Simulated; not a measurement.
## Geometry relaxation of WSi$_{6}$ (part 1 of 2)

System: WSi$_{6}$ (slab, 7 atoms in the cell).
Method: DFT PBEsol, scalar-relativistic, plane waves, PAW.

The structure derives from a Materials Project entry. The run did not end well. The input holds or restrains some coordinates. It belongs to a series of runs on one base structure; here: W over the place (3/6, 1/6) of the surface cell, its height relaxed.

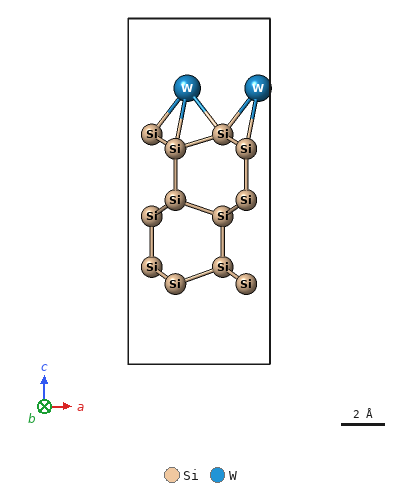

Fig. 1: The input geometry (ball-and-stick view of the 2 × 1 repeat of the cell, with the vacuum cut short, along the b axis). An atom can appear more than once, as a periodic image.

### The input
```yaml
crystal:
  lattice:
    - [3.8248883545, 0.0, 0.0]
    - [-1.9124441773, 3.3124504817, 0.0]
    - [0.0, 0.0, 26.1211317213]
  atoms:
    - { symbol: Si, position: [0.6666666667, 0.3333333333, 0.325407034] }
    - { symbol: Si, position: [0.3333333333, 0.6666666667, 0.3559122531] }
    - { symbol: Si, position: [0.3333333333, 0.6666666667, 0.44646421] }
    - { symbol: Si, position: [0.6666666667, 0.3333333333, 0.4756407863] }
    - { symbol: Si, position: [0.6666666667, 0.3333333333, 0.5672640819] }
    - { symbol: Si, position: [0.3333333333, 0.6666666667, 0.592936641] }
    - { symbol: W, position: [0.8333333333, 0.8333333333, 0.6756283108], spin: 4.0 }
basis:
  ecutwfc: 420
kpoints:
  mp_grid: { grid: [9, 9, 1] }
hamiltonian:
  xc: pbesol
scf:
  occupations: { method: gaussian, width: 0.05 }
output:
  forces: true
  eigenvalues: true
  populations: true
  write_density: true
  write_potential: true
  elf: true
  volumetric_format: npy
magnetization:
  spin_polarized: true
relax:
  adjacent_minimum: "off"
  f_tol: 0.02
  max_steps: 25
  constraints: [{ sites: [0, 1, 2, 3, 4, 5] }, { site: 6, fix: xy }]
efield:
  axis: 3
  dipole_correction: true
  ramp_width: 0.04
```

Hardware: 1 thread of Arm Neoverse V2, 24 GiB of memory available, shared host.

Run as:
```bash
dft run input.yaml --threads 1 --pin off --max-ram 2560MiB --backend cpu --events-out ev --progress --plain --runs-dir out
```

### Output
```
Engine: dft, aarch64-unknown-linux-gnu
Pseudopotentials: kind: paw
Pseudopotential: Si, paw, valence charge 4, recommended cutoff 420 eV (normal), Si.paw
Pseudopotential: W, paw, valence charge 14, recommended cutoff 420 eV (normal), W.paw
Functional definition: PBEsol
  exchange = pbesol_x
  correlation = pbesol_c
Crystal: 7 atoms, lattice volume = 330.948 Å³
Basis set: ecut = 420 eV, 6459 PW (Γ), exchange–correlation on 54×54×360 points (8 copies of the dense FFT grid, shifted against one another)
Bands: 28, of which v1, the nominal top of the filled ones, is band 19 counted from 1 (18 counted from 0)
Symmetry: 1 space group operations
k-points: 41 of 81 (time reversal used)
Non-local potential: Si, projectors of the file, l = 0: 2, l = 1: 2, l = 2: 2
Non-local potential: W, projectors of the file, l = 0: 3, l = 1: 2, l = 2: 2, l = 3: 1
PAW form: soft (Blöchl's): semilocal exchange-correlation on the pseudo side does not see the compensation charge
PAW frozen core: Si, regenerated for the run's functional, and the local potential with it (the file was generated under x = pbe(κ = 0.804, μ = 0.2195149727645171), c = pbe(β = 0.06672455060314922))
PAW frozen core: W, regenerated for the run's functional, and the local potential with it (the file was generated under x = pbe(κ = 0.804, μ = 0.2195149727645171), c = pbe(β = 0.06672455060314922))
PAW one-centre angular grid: Si, 110 points (default); XC on 64 Gauss nodes
PAW one-centre angular grid: W, 590 points (default); XC on 64 Gauss nodes
Initial density: superposition of atomic densities (neutral atoms: chi_scale 0, normalization atom)
Starting moments: Σ|m| = 4 μB on 1 of 7 sites
Initial wavefunctions: pseudopotential atomic-orbital guess
Functional: x = pbesol(κ = 0.804, μ = 0.12345679012345678), c = pbesol(β = 0.046)
SCF iter   1: F=—  HF=-13978.597445 eV  |F-HF|=—  |Δ(HF+E_count)|=         —  Δρ=1.75e-2 (↑1.75e-2 ↓1.42e-2)  dr2=2.21e1  dr2_m=1.01e-1  M=3.859 μB ∫|m|=4.091 μB  β_m=1.00  ethr=3.10e-3  p=-0.000 e·Å  D=-3.72e-7 V/Å  ΔV_dip=0.00 eV  dr2_dipole=1.04e1  V_vac-E_F(+/−)=6.17/6.17 eV  ⟨swp⟩=10.2  Hψ=14986  notcnv=0
Mixer restart at iter 1: flushing history
efield: sawtooth ramp at fractional position 0.9805 (placed from the atoms, in the widest stretch of the axis that holds none; the zero of the levels goes with the place), width 0.0400; the density the first Hamiltonian is built on has a dipole p = -0.000 e·Å; the dipole correction subtracts the counter field D = -3.72e-7 V/Å, which shifts the + side's vacuum level by +0.00 eV against the − side's; the planar-averaged density in the ramp window peaks in size at 1.0e-6 e/Å³
preconditioner: auto → LDOS  [metal: Δε(μ)=0.005 eV  Ē_g=6.916 eV  σ=0.050 eV  W_gap=0.06  n_scr=20 (ndim 8)  ℏωp=11.2 eV  f_vac=0.480  D(μ)=6.02/eV (n_scr^D=14)]
spin=Collinear: LDOS preconditioning applied to the charge; magnetization (m = ρ↑ − ρ↓) channel mixes plain (no charge-response kernel on spin).
SCF iter   2: F=—  HF=-13977.981554 eV  |F-HF|=—  |Δ(HF+E_count)|=   6.16e-1  Δρ=1.08e-2 (↑1.04e-2 ↓1.08e-2)  dr2=1.13e1  dr2_m=3.29e-3  M=3.825 μB ∫|m|=4.280 μB  β_m=0.53  ethr=3.10e-3  p=0.037 e·Å  D=2.00e-2 V/Å  ΔV_dip=-0.52 eV  dr2_dipole=4.85e0  V_vac-E_F(+/−)=5.47/5.99 eV  ⟨swp⟩=2.1  Hψ=3341  notcnv=0  defer=211
density mixer auto → msr1: a metal under ldos (density of states about μ 1.05 of a free-electron gas's, 20 screened modes)
SCF iter   3: F=—  HF=-13977.350819 eV  |F-HF|=—  |Δ(HF+E_count)|=   6.31e-1  Δρ=5.28e-3 (↑5.04e-3 ↓5.28e-3)  dr2=3.36e-1  dr2_m=6.30e-2  M=3.227 μB ∫|m|=4.408 μB  β_m=0.71  ethr=3.10e-3  p=0.100 e·Å  D=5.48e-2 V/Å  ΔV_dip=-1.43 eV  dr2_dipole=9.54e-2  V_vac-E_F(+/−)=4.10/5.54 eV  ⟨swp⟩=3.6  Hψ=4108  notcnv=0  defer=280
SCF iter   4: F=—  HF=-13977.511679 eV  |F-HF|=—  |Δ(HF+E_count)|=   1.61e-1  Δρ=2.30e-3 (↑2.30e-3 ↓1.56e-3)  dr2=3.47e-1  dr2_m=6.33e-3  M=2.903 μB ∫|m|=4.397 μB  β_m=0.86  ethr=8.85e-4  p=0.073 e·Å  D=3.98e-2 V/Å  ΔV_dip=-1.04 eV  dr2_dipole=1.83e-1  V_vac-E_F(+/−)=4.34/5.38 eV  ⟨swp⟩=2.9  Hψ=4240  notcnv=0  defer=223
SCF iter   5: F=—  HF=-13977.520608 eV  |F-HF|=—  |Δ(HF+E_count)|=   8.93e-3  Δρ=1.30e-3 (↑1.30e-3 ↓7.64e-4)  dr2=7.40e-2  dr2_m=1.79e-3  M=2.851 μB ∫|m|=4.456 μB  β_m=0.85  ethr=8.85e-4  p=0.059 e·Å  D=3.23e-2 V/Å  ΔV_dip=-0.84 eV  dr2_dipole=5.72e-2  V_vac-E_F(+/−)=4.22/5.07 eV  ⟨swp⟩=1.7  Hψ=2620  notcnv=0  defer=223
SCF iter   6: F=—  HF=-13977.522222 eV  |F-HF|=—  |Δ(HF+E_count)|=         —  Δρ=7.43e-4 (↑7.43e-4 ↓5.66e-4)  dr2=4.58e-3  dr2_m=1.08e-3  M=2.785 μB ∫|m|=4.433 μB  β_m=0.85  ethr=1.95e-4  p=0.035 e·Å  D=1.91e-2 V/Å  ΔV_dip=-0.50 eV  dr2_dipole=2.18e-3  V_vac-E_F(+/−)=4.36/4.86 eV  ⟨swp⟩=2.8  Hψ=3632  notcnv=0  defer=219
SCF iter   7: F=—  HF=-13977.522660 eV  |F-HF|=—  |Δ(HF+E_count)|=   4.38e-4  Δρ=4.24e-4 (↑4.24e-4 ↓3.25e-4)  dr2=9.98e-4  dr2_m=3.69e-4  M=2.761 μB ∫|m|=4.420 μB  β_m=0.90  ethr=1.20e-5  p=0.031 e·Å  D=1.68e-2 V/Å  ΔV_dip=-0.44 eV  dr2_dipole=4.06e-4  V_vac-E_F(+/−)=4.36/4.80 eV  ⟨swp⟩=2.4  Hψ=3631  notcnv=0  defer=219
SCF iter   8: F=—  HF=-13977.522907 eV  |F-HF|=—  |Δ(HF+E_count)|=   2.47e-4  Δρ=3.43e-4 (↑3.43e-4 ↓2.64e-4)  dr2=4.43e-4  dr2_m=2.44e-4  M=2.736 μB ∫|m|=4.395 μB  β_m=0.85  ethr=2.63e-6  p=0.028 e·Å  D=1.54e-2 V/Å  ΔV_dip=-0.40 eV  dr2_dipole=1.90e-6  V_vac-E_F(+/−)=4.39/4.79 eV  ⟨swp⟩=2.4  Hψ=3636  notcnv=0  defer=219
SCF iter   9: F=—  HF=-13977.523117 eV  |F-HF|=—  |Δ(HF+E_count)|=   2.10e-4  Δρ=2.38e-4 (↑2.38e-4 ↓1.72e-4)  dr2=2.05e-4  dr2_m=1.16e-4  M=2.702 μB ∫|m|=4.364 μB  β_m=0.80  ethr=1.17e-6  p=0.026 e·Å  D=1.44e-2 V/Å  ΔV_dip=-0.38 eV  dr2_dipole=4.11e-5  V_vac-E_F(+/−)=4.40/4.78 eV  ⟨swp⟩=2.0  Hψ=3721  notcnv=0  defer=219
SCF iter  10: F=—  HF=-13977.523317 eV  |F-HF|=—  |Δ(HF+E_count)|=   2.00e-4  Δρ=1.33e-4 (↑1.33e-4 ↓8.81e-5)  dr2=4.33e-4  dr2_m=3.18e-5  M=2.664 μB ∫|m|=4.326 μB  β_m=0.60  ethr=5.39e-7  p=0.026 e·Å  D=1.43e-2 V/Å  ΔV_dip=-0.37 eV  dr2_dipole=2.01e-4  V_vac-E_F(+/−)=4.41/4.79 eV  ⟨swp⟩=2.2  Hψ=3879  notcnv=0  defer=219
SCF iter  11: F=—  HF=-13977.523425 eV  |F-HF|=—  |Δ(HF+E_count)|=   1.08e-4  Δρ=4.89e-5 (↑4.89e-5 ↓3.70e-5)  dr2=2.77e-4  dr2_m=3.45e-6  M=2.630 μB ∫|m|=4.293 μB  β_m=0.73  ethr=5.39e-7  p=0.026 e·Å  D=1.43e-2 V/Å  ΔV_dip=-0.37 eV  dr2_dipole=1.78e-4  V_vac-E_F(+/−)=4.42/4.79 eV  ⟨swp⟩=2.0  Hψ=3787  notcnv=0  defer=219
SCF iter  12: F=—  HF=-13977.523419 eV  |F-HF|=—  |Δ(HF+E_count)|=   5.10e-6  Δρ=7.64e-5 (↑7.64e-5 ↓4.92e-5)  dr2=3.04e-5  dr2_m=1.13e-5  M=2.634 μB ∫|m|=4.296 μB  β_m=0.79  ethr=5.39e-7  p=0.027 e·Å  D=1.47e-2 V/Å  ΔV_dip=-0.39 eV  dr2_dipole=9.09e-6  V_vac-E_F(+/−)=4.41/4.80 eV  ⟨swp⟩=1.8  Hψ=2547  notcnv=0  defer=219
SCF iter  13: F=—  HF=-13977.523434 eV  |F-HF|=—  |Δ(HF+E_count)|=   1.49e-5  Δρ=2.36e-5 (↑2.36e-5 ↓1.76e-5)  dr2=2.18e-6  dr2_m=1.02e-6  M=2.613 μB ∫|m|=4.277 μB  β_m=0.78  ethr=8.01e-8  p=0.027 e·Å  D=1.46e-2 V/Å  ΔV_dip=-0.38 eV  dr2_dipole=3.57e-7  V_vac-E_F(+/−)=4.42/4.80 eV  ⟨swp⟩=2.7  Hψ=3925  notcnv=0  defer=219
iter 14 did not close the SCF: its close was put off until two iterations running show no level that it waits for move by more than its bar (scf_convergence_deferred on its scf_iter line)
SCF iter  14: F=-13977.523437 eV  HF=-13977.523437 eV  |F-HF|=6.42e-8  |Δ(HF+E_count)|=   2.70e-6  Δρ=4.04e-6 (↑3.23e-6 ↓4.04e-6)  dr2=9.96e-8  dr2_m=2.98e-8  M=2.618 μB ∫|m|=4.281 μB  β_m=0.80  ethr=5.75e-9  p=0.027 e·Å  D=1.47e-2 V/Å  ΔV_dip=-0.38 eV  dr2_dipole=3.51e-13  V_vac-E_F(+/−)=4.42/4.80 eV  ⟨swp⟩=22.1  Hψ=23534  notcnv=0
iter 15 did not close the SCF: its close was put off until two iterations running show no level that it waits for move by more than its bar (scf_convergence_deferred on its scf_iter line)
SCF iter  15: F=-13977.523437 eV  HF=-13977.523437 eV  |F-HF|=5.30e-8  |Δ(HF+E_count)|=   1.06e-7  Δρ=2.85e-6 (↑2.85e-6 ↓1.65e-6)  dr2=7.26e-8  dr2_m=1.17e-8  M=2.617 μB ∫|m|=4.281 μB  β_m=0.73  ethr=2.62e-10  p=0.027 e·Å  D=1.47e-2 V/Å  ΔV_dip=-0.38 eV  dr2_dipole=1.71e-8  V_vac-E_F(+/−)=4.42/4.80 eV  ⟨swp⟩=8.2  Hψ=15964  notcnv=0
SCF iter  16: F=-13977.523437 eV  HF=-13977.523437 eV  |F-HF|=2.29e-9  |Δ(HF+E_count)|=   4.26e-8  Δρ=4.50e-7 (↑4.29e-7 ↓4.50e-7)  dr2=8.99e-10  dr2_m=4.82e-10  M=2.618 μB ∫|m|=4.281 μB  ethr=1.91e-10  p=0.027 e·Å  D=1.47e-2 V/Å  ΔV_dip=-0.38 eV  dr2_dipole=2.70e-10  V_vac-E_F(+/−)=4.42/4.80 eV  ⟨swp⟩=8.0  Hψ=14761  notcnv=0
SCF 1 converged in 16 iterations: F = -13977.523437 eV  dr2 = 8.99e-10
  greatest PAW one-centre occupation: 1.000 electrons in one spin orbital (limit 2), on the W atom at site 6 (counted from 0), in its partial waves of l = 0
relax step   1: F+E_penalty+E_count = -13977.52343714 eV  Δ(F+E_penalty+E_count) = +0.000e0 eV  max|allowed force component| = 1.490e0 eV/Å  Δτ_max = 0.0000 Å  (16 SCF iters, dr2 threshold 1.00e-5 eV, accepted)
Initial density: handed on by an earlier stage of this run
Starting moments: Σ|m| = 4 μB on 1 of 7 sites; this step starts from the density that it was given
Initial wavefunctions: those handed on with the density
iter 1 solved again at ethr=3.01e-4 eV; its pass at ethr=3.10e-3 eV (dr2=1.14e-1 eV) is discarded
SCF iter   1: F=—  HF=-13977.533002 eV  |F-HF|=—  |Δ(HF+E_count)|=         —  Δρ=1.30e-2 (↑1.30e-2 ↓1.19e-2)  dr2=8.87e-2  dr2_m=4.58e-1  M=2.403 μB ∫|m|=3.953 μB  β_m=1.00  ethr=3.01e-4  p=0.027 e·Å  D=1.47e-2 V/Å  ΔV_dip=-0.38 eV  dr2_dipole=7.02e-3  V_vac-E_F(+/−)=4.43/4.82 eV  ⟨swp⟩=1.8  Hψ=10280  notcnv=0  defer=249
efield: sawtooth ramp at fractional position 0.9805 (handed on by an earlier solve), width 0.0400; the density the first Hamiltonian is built on has a dipole p = 0.027 e·Å; the dipole correction subtracts the counter field D = 1.47e-2 V/Å, which shifts the + side's vacuum level by -0.38 eV against the − side's; the planar-averaged density in the ramp window peaks in size at 1.0e-6 e/Å³
preconditioner: auto → LDOS  [metal: Δε(μ)=0.004 eV  Ē_g=6.549 eV  σ=0.050 eV  W_gap=0.05  n_scr=20 (ndim 8)  ℏωp=11.2 eV  f_vac=0.496  D(μ)=3.90/eV (n_scr^D=12)]
spin=Collinear: LDOS preconditioning applied to the charge; magnetization (m = ρ↑ − ρ↓) channel mixes plain (no charge-response kernel on spin).
SCF iter   2: F=—  HF=-13977.813244 eV  |F-HF|=—  |Δ(HF+E_count)|=   2.80e-1  Δρ=2.27e-3 (↑2.27e-3 ↓1.59e-3)  dr2=3.71e-2  dr2_m=6.14e-3  M=2.273 μB ∫|m|=3.816 μB  β_m=0.32  ethr=2.33e-4  p=0.029 e·Å  D=1.58e-2 V/Å  ΔV_dip=-0.41 eV  dr2_dipole=2.58e-3  V_vac-E_F(+/−)=4.45/4.86 eV  ⟨swp⟩=3.3  Hψ=4665  notcnv=0  defer=250
density mixer auto → msr1: a metal under ldos (density of states about μ 1.21 of a free-electron gas's, 20 screened modes)
SCF iter   3: F=—  HF=-13977.802061 eV  |F-HF|=—  |Δ(HF+E_count)|=   1.12e-2  Δρ=1.01e-3 (↑9.98e-4 ↓1.01e-3)  dr2=1.17e-2  dr2_m=1.16e-3  M=2.290 μB ∫|m|=3.837 μB  β_m=0.52  ethr=9.77e-5  p=0.030 e·Å  D=1.65e-2 V/Å  ΔV_dip=-0.43 eV  dr2_dipole=9.92e-4  V_vac-E_F(+/−)=4.43/4.87 eV  ⟨swp⟩=1.7  Hψ=2822  notcnv=0  defer=250
SCF iter   4: F=—  HF=-13977.796690 eV  |F-HF|=—  |Δ(HF+E_count)|=   5.37e-3  Δρ=3.45e-4 (↑3.45e-4 ↓3.36e-4)  dr2=5.39e-4  dr2_m=2.72e-4  M=2.332 μB ∫|m|=3.892 μB  β_m=0.73  ethr=3.07e-5  p=0.030 e·Å  D=1.64e-2 V/Å  ΔV_dip=-0.43 eV  dr2_dipole=4.27e-5  V_vac-E_F(+/−)=4.44/4.87 eV  ⟨swp⟩=2.4  Hψ=3360  notcnv=0  defer=250
SCF iter   5: F=—  HF=-13977.797167 eV  |F-HF|=—  |Δ(HF+E_count)|=   4.77e-4  Δρ=1.38e-4 (↑1.18e-4 ↓1.38e-4)  dr2=9.40e-5  dr2_m=4.29e-5  M=2.344 μB ∫|m|=3.909 μB  β_m=0.78  ethr=1.42e-6  p=0.029 e·Å  D=1.59e-2 V/Å  ΔV_dip=-0.41 eV  dr2_dipole=1.03e-6  V_vac-E_F(+/−)=4.46/4.87 eV  ⟨swp⟩=2.1  Hψ=3691  notcnv=0  defer=250
SCF iter   6: F=-13977.797088 eV  HF=-13977.797177 eV  |F-HF|=8.93e-5  |Δ(HF+E_count)|=   1.05e-5  Δρ=3.42e-5 (↑2.21e-5 ↓3.42e-5)  dr2=6.80e-5  dr2_m=1.23e-6  M=2.345 μB ∫|m|=3.912 μB  ethr=2.47e-7  p=0.029 e·Å  D=1.57e-2 V/Å  ΔV_dip=-0.41 eV  dr2_dipole=2.78e-5  V_vac-E_F(+/−)=4.46/4.87 eV  ⟨swp⟩=21.0  Hψ=25288  notcnv=0
SCF 2 converged in 6 iterations: F = -13977.797088 eV  dr2 = 6.80e-5
relax step   2: F+E_penalty+E_count = -13977.79708803 eV  Δ(F+E_penalty+E_count) = -2.737e-1 eV  max|allowed force component| = 1.341e0 eV/Å  Δτ_max = 0.1950 Å  (6 SCF iters, dr2 threshold 1.00e-4 eV, accepted)
```

Cost: the PBEsol relaxation behind this (7 atoms in its input) was stopped at its time limit after 7.8 min of wall time on one thread of Arm Neoverse V2. The machine was shared with other jobs. The program was a development build.
